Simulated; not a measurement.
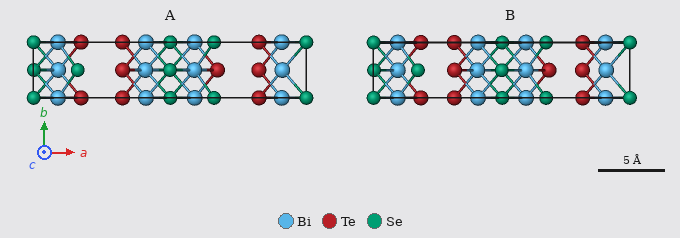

Two geometries of crystalline Bi₄Te₃Se₃ (set up in Cm), drawn at one scale. One is the start of a relaxation, the other its converged end. The picture is a ball-and-stick view of the conventional cell (2 times the calculation's cell), seen along the c axis. Lengths and directions refer to the drawn axes.

Level of theory: DFT PBE+D3(BJ), scalar-relativistic, plane waves, PAW. Settings: plane-wave cutoff 420 eV; k-point mesh 8 × 8 × 4; occupations gaussian; smearing width 0.02 eV; no spin polarisation; cell and atoms relaxed; force threshold 0.02 eV/Å; at most 70 steps.

Which of the two is the end point?

Answer. Structure B is the relaxed one. After 4 accepted moves (5 points after the start) the energy has fallen by 15.5 meV per atom. The largest force component goes from 0.14 to 0.012 eV/Å. Pressure: −1.05 GPa at the start and −0.01 GPa at the end. At 1 point the geometry stayed and the basis and grid were re-selected for the new cell (energy shift of 0.3 meV per atom at most each time). The atom that moves furthest relative to the cell is a Se atom (0.22 Å along [3 0 1]). By element the largest moves are Se 0.22 Å, Te 0.22 Å, Bi 0.10 Å. The drawn cell changes as follows: a 21.123 → 19.870 Å (−5.9 %), b 4.285 → 4.259 Å (−0.6 %), c 7.415 → 7.371 Å (−0.6 %), β 96.8° → 97.2°; the volume changes by −7.1 %. Among the contacts that change: Te–Te 4.046 → 3.582 Å, Bi–Se 3.139 → 3.091 Å, Bi–Se 3.119 → 3.085 Å, Bi–Se 3.098 → 3.066 Å. The space group stays Cm (No. 8).

The PBE+D3(BJ) cell relaxation behind this (10 atoms in its input) took 8.6 min of wall time on 2 threads of AMD EPYC 9R14 (Zen 4), with a peak memory of 1.9 GiB. The command was `dft run input.yaml --threads 2 --pin off --max-ram 5120MiB --backend cpu --events-out ev --progress --plain --runs-dir out`. The host was shared, so the time is rough. The program was a development build.
